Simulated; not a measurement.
Here is a crystal structure:

```yaml
crystal:
  lattice:
    - [5.01043, 0.00000, 0.00000]
    - [0.00000, 2.89277, 0.00000]
    - [-0.41737, 0.00000, 14.17164]
  atoms:
    - { symbol: Au, position: [0.79863, 0.00000, 0.08333] }
    - { symbol: Au, position: [0.70137, 0.50000, 0.91667] }
    - { symbol: Au, position: [0.97918, 0.50000, 0.25000] }
    - { symbol: Au, position: [0.84027, 0.00000, 0.58333] }
    - { symbol: Au, position: [0.65973, 0.50000, 0.41667] }
    - { symbol: Au, position: [0.02082, 0.50000, 0.75000] }
    - { symbol: Au, position: [0.29863, 0.50000, 0.08333] }
    - { symbol: Au, position: [0.20137, 0.00000, 0.91667] }
    - { symbol: Au, position: [0.47918, 0.00000, 0.25000] }
    - { symbol: Au, position: [0.34027, 0.50000, 0.58333] }
    - { symbol: Au, position: [0.15973, 0.00000, 0.41667] }
    - { symbol: Au, position: [0.52082, 0.00000, 0.75000] }
```

What would you see if this were drawn?

The element is gold. The symmetry is that of C2/m (No. 12), on a base-centred monoclinic lattice. The cell holds twelve atoms. The Au atoms are each bonded to twelve Au at 2.80 to 3.15 Å. The bonds build a three-dimensional framework.

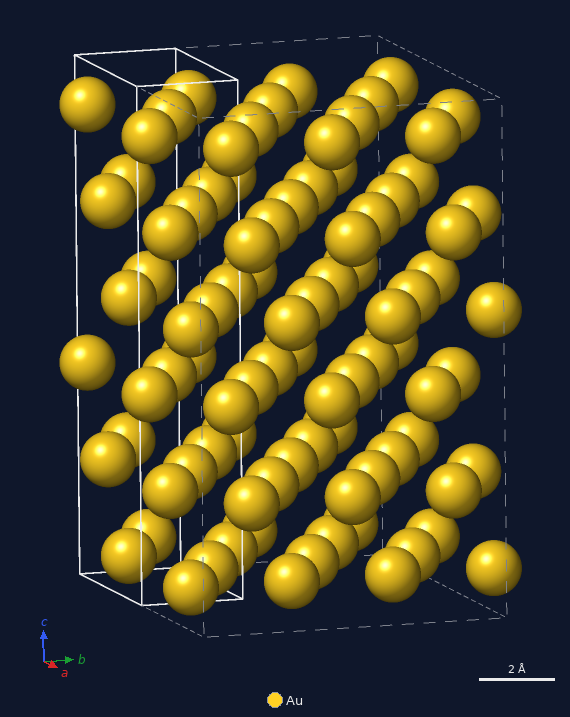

We look at a spheres-only model of the crystal slightly off an axis. A 2×3×1 array of cells is drawn; the conventional unit cell has the solid edges. Colours: gold yellow.

The structure was taken from a measured structure from the Crystallography Open Database. The cell was then strained or its atoms displaced on purpose. It was the input of a calculation with the program.

At this level of theory the run's own cell isn't at rest (stretched, at -5 GPa), so its distances can differ from those at equilibrium, the more so the softer the solid.

Timing: the LDA single point behind this (6 atoms in its input) took 37 s of wall time on 2 threads of Intel Xeon 6975P-C (Granite Rapids), with a peak memory of 1.6 GiB. Launch command: `dft run input.yaml --threads 2 --pin off --max-ram 5120MiB --backend cpu --events-out ev --progress --plain --runs-dir out`. The host was shared, so the time is rough. The program was a development build.
